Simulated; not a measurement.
Cell and atoms:

```cif
data_structure
_symmetry_space_group_name_H-M 'P 4/m m m'
_symmetry_Int_Tables_number 123
_cell_length_a 3.9765
_cell_length_b 3.9765
_cell_length_c 3.8836
_cell_angle_alpha 90.000
_cell_angle_beta 90.000
_cell_angle_gamma 90.000
_cell_volume 61.41
loop_
_atom_site_label
_atom_site_type_symbol
_atom_site_symmetry_multiplicity
_atom_site_Wyckoff_symbol
_atom_site_fract_x
_atom_site_fract_y
_atom_site_fract_z
_atom_site_occupancy
Sr1 Sr 1 a 0.00000 0.00000 0.00000 1
Ti1 Ti 1 d 0.50000 0.50000 0.50000 1
O1 O 2 e 0.50000 0.00000 0.50000 1
O2 O 1 c 0.50000 0.50000 0.00000 1
```

What crystal do these data define?

Answer. Its composition is SrTiO₃. Strictly the space group is P4/mmm (No. 123, within 0.01 Å). It is a distorted form of a primitive cubic structure, space group Pm-3m (No. 221) within 0.25 Å: cubic perovskite. Cell content 1 Sr, 1 Ti, 3 O; Z = 1. Sr bonds to twelve O in a cuboctahedral arrangement at 2.78 to 2.81 Å. Each Ti is bonded to six O in an octahedral arrangement at 1.94 to 1.99 Å. Each O atom is coordinated by four Sr and two Ti in a distorted octahedral arrangement (2.78 to 2.81 Å to Sr, 1.94 to 1.99 Å to Ti). The bonds build a three-dimensional framework.

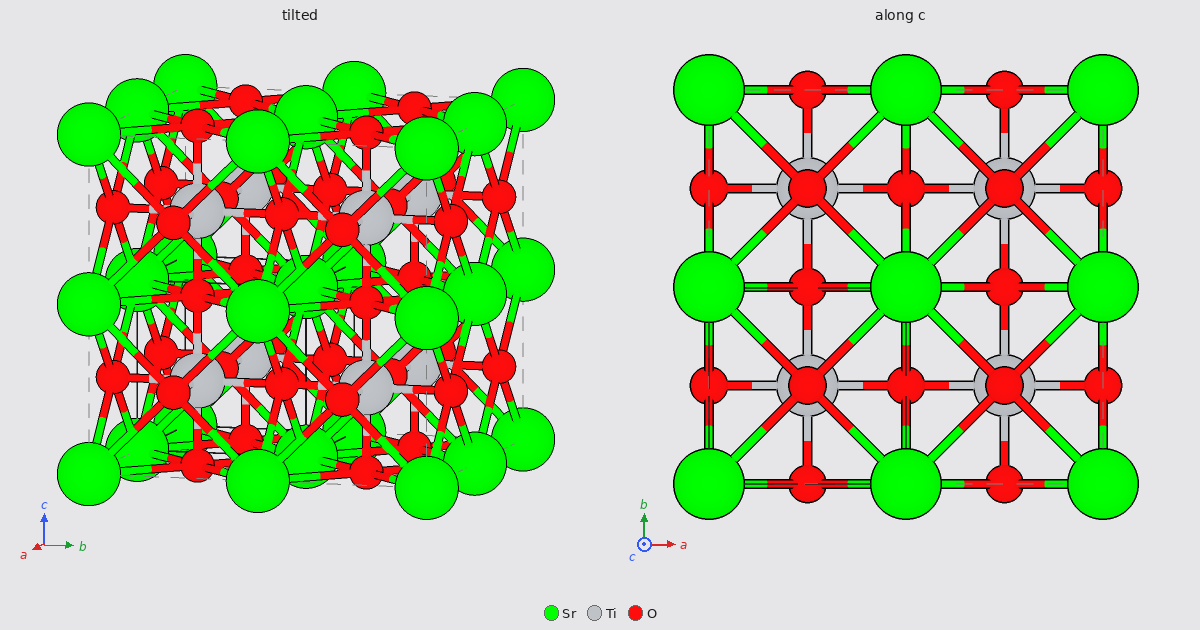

Ball-and-stick representation of a periodic structure, projected slightly off an axis and along the c axis. The structure is repeated 2×2×2 times; solid lines mark one unit cell.

The initial geometry was a structure listed in the Materials Project. Later steps of the study changed the cell or its atoms. The program was used for an electronic-structure calculation on it.

Cost: the run behind this (5 atoms in its input, 3 SCF iterations) took 61 s of wall time on one thread of Intel Xeon at 2.5 GHz (Skylake/Cascade Lake), with a peak memory of 0.57 GiB. Launch command: `dft run input.yaml --threads 1 --pin off --max-ram 2560MiB --backend cpu --events-out ev --progress --plain --runs-dir out`. The host was shared, so the time is rough. The program was a development build.
